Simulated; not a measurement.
NaErS₂

Input

```
crystal:
  lattice:
    - [1.96655, 1.1353881719, 6.6001]
    - [-1.96655, 1.1353881719, 6.6001]
    - [0.0, -2.2707763437, 6.6001]
  atoms:
    - { symbol: Er, position: [0.0, 0.0, 0.0], spin: 3.0 }
    - { symbol: S, position: [0.74259, 0.74259, 0.74259] }
    - { symbol: S, position: [0.25741, 0.25741, 0.25741] }
    - { symbol: Na, position: [0.5, 0.5, 0.5] }
hamiltonian:
  xc: pbesol
  pseudopotentials: { kind: paw }
  dispersion: d3bj
magnetization:
  spin_polarized: true
kpoints:
  mp_grid: { grid: [8, 8, 8] }
scf:
  occupations: { method: fermi_dirac, width: 0.05 }
output:
  forces: true
  stress: true
  write_density: true
  write_potential: true
  elf: true
  volumetric_format: npy
relax:
  f_tol: 0.01
  max_steps: 40
  cell: { stress_tol: 0.05 }
```

Command:

```sh
dft run input.yaml --threads 2 --pin off --max-ram 5632MiB --backend cpu --events-out ev --progress --plain --runs-dir out
```

Below, planes, directions and counts refer to the conventional cell (a = 3.86 Å, b = 3.86 Å, c = 19.22 Å, α = 90.00°, β = 90.00°, γ = 120.00°).

The fields are those of the run's last geometry, not of the input's.

Space group R-3m; the SCF solution may not be the lowest one; no Hubbard U on the f states and no spin–orbit coupling; spin-polarised.

Level of theory: Kohn-Sham DFT of a periodic cell, PBEsol with D3(BJ), built-in PAW.

In a PAW calculation such maps are meaningful between the atoms, not at the nuclei.

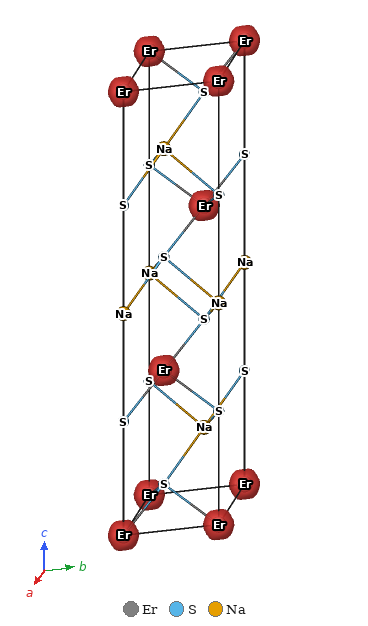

Figure 1. Isosurface of the spin density (up minus down) at +0.8 e/Å³ (red), seen at an oblique angle. Sticks mark near contacts.

> Which atoms carry the moments, and with what signs?

The spin density sits on Er: +2.8 μB (×3) in one cell of 12 atoms, with smaller moments on other sites: S (up to +0.07 μB): parallel moments, as they must be, since the calculation's own cell holds one magnetic site. The cell of the calculation (4 atoms) carries 3.0 μB of net spin moment.

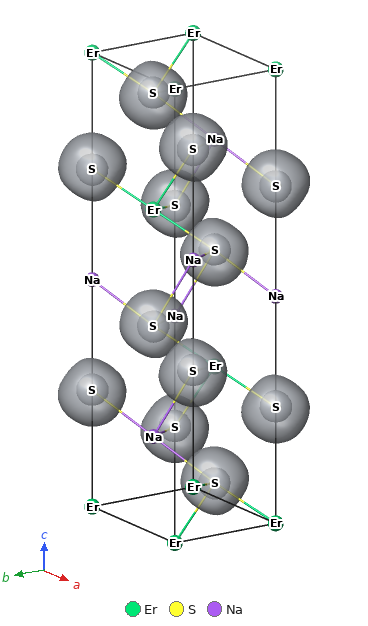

Figure 2. Isosurface of the ELF at 0.75 (grey), seen at an oblique angle. Only the valence region is drawn (cores and ρ < 0.01 e/Å³ removed). Sticks mark near contacts.

> Describe the localisation domains.

The ELF exceeds this value in six regions wrapped around S (the valence shell of each), counted in one cell of 12 atoms. Regions shared between cells count once.


Er–S (2.68 Å): the ELF peaks at about 0.85 in the valence shell of S, 0.8 Å from its nucleus, and is about 0.25 at the midpoint: no localised pair shows between them. Na–S (2.82 Å): the ELF peaks at about 0.85 in the valence shell of S, 0.9 Å from its nucleus, and falls to about 0 next to Na (a largely ionic contact).

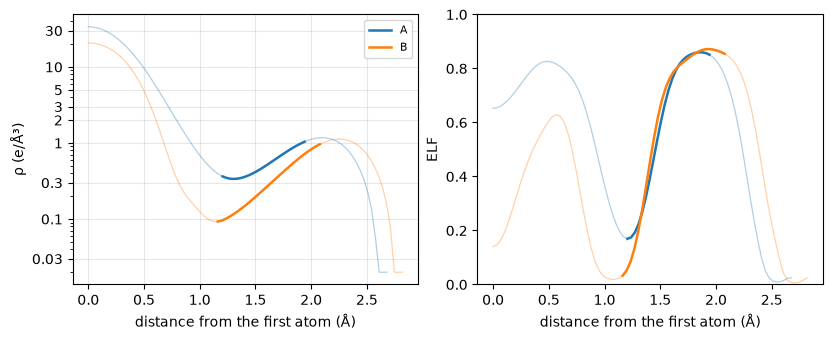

Figure 3. Valence charge density (pseudo) and ELF along straight lines between neighbouring atoms. Thin, pale parts lie inside the atomic spheres.

> Which curve belongs to which contact (Er–S and Na–S)? The first atom named is at distance zero.

Curve A: Er–S (2.68 Å): ρ at the midpoint is about 0.34 e/Å³; the ELF peaks at about 0.85 in the valence shell of S, 0.8 Å from its nucleus, and is about 0.25 at the midpoint; no shared electron pair shows on this line. Curve B: Na–S (2.82 Å): ρ at the midpoint is about 0.15 e/Å³; the ELF peaks at about 0.85 in the valence shell of S, 0.9 Å from its nucleus, and falls to about 0 next to Na: a closed-shell, largely ionic contact.

The PBEsol+D3(BJ) cell relaxation behind this (4 atoms in its input) took 83 s on 2 threads of Intel Xeon Platinum 8375C (Ice Lake), with a peak memory of 0.81 GiB. The host was shared, so the time is rough. The program was a development build.
